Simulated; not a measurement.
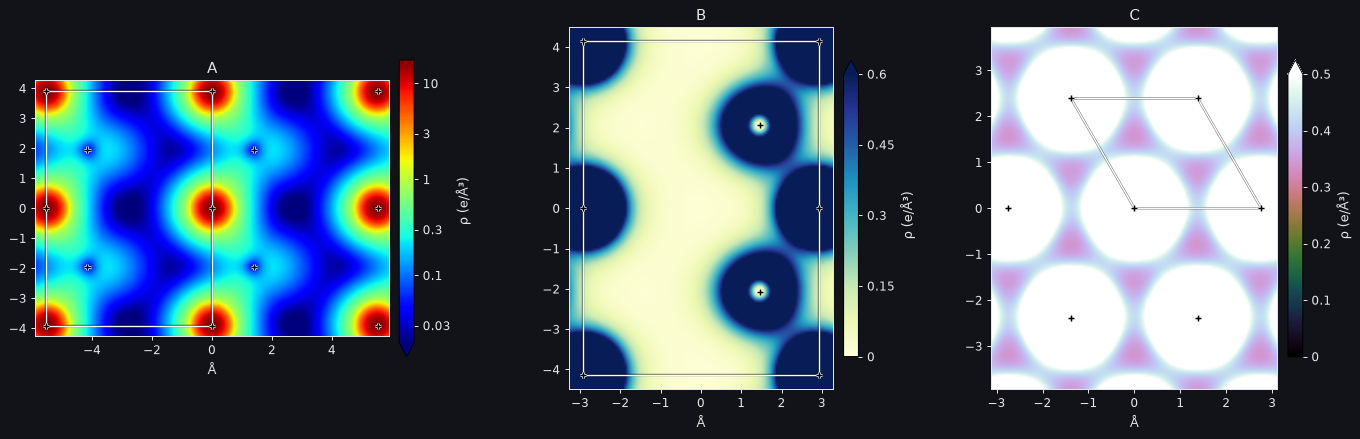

The valence charge density (pseudo) of 3 systems, each on a plane through atoms (crosses mark nuclei in the plane).

Computed with Kohn-Sham DFT of a periodic cell, PBE, built-in PAW.

System 1: Re, the (001) plane of the conventional cell. Space group P6₃/mmc; computed pressure about 6 GPa in this cell.

```
CELL_PARAMETERS angstrom
2.76080 0.00000 0.00000
-1.38040 2.39092 0.00000
0.00000 0.00000 4.45820
ATOMIC_POSITIONS crystal
Re 0.66667 0.33333 0.75000
Re 0.33333 0.66667 0.25000
```

System 2: BeTe, the (101) plane of the conventional cell. Space group F-43m; computed pressure about 4 GPa in this cell.

```
Te Be
1.0
     5.54000    0.00000    0.00000
     0.00000    0.00000   -5.54000
     0.00000    5.54000    0.00000
Te Be
4 4
Direct
  0.75000 0.75000 0.25000
  0.25000 0.75000 0.75000
  0.25000 0.25000 0.25000
  0.75000 0.25000 0.75000
  0.50000 0.50000 0.00000
  0.00000 0.50000 0.50000
  0.00000 0.00000 0.00000
  0.50000 0.00000 0.50000
```

System 3: HgS, the (011) plane of the conventional cell. Space group F-43m; computed pressure about 4 GPa in this cell.

### Which map belongs to which system?

Panel A is system 2, BeTe: the plane holds Te and Be. Be–Te (2.40 Å): ρ is about 0.53 e/Å³ halfway. Panel B is system 3, HgS: the plane holds Hg and S. Hg–S (2.53 Å): ρ at the midpoint is about 0.47 e/Å³. Panel C is system 1, Re: the plane holds Re. Re–Re (2.76 Å): ρ is about 0.42 e/Å³ halfway.

Run times: 3 timed runs behind this (PBE single point; inputs of 2 atoms) took 2.3 to 2.5 s of wall time each, on 2 threads of Intel Xeon at 2.5 GHz (Skylake/Cascade Lake). Launch command: `dft run input.yaml --threads 2 --pin off --max-ram 5632MiB --backend cpu --events-out ev --progress --plain --runs-dir out`. The hosts were shared with other jobs. The program was a development build.
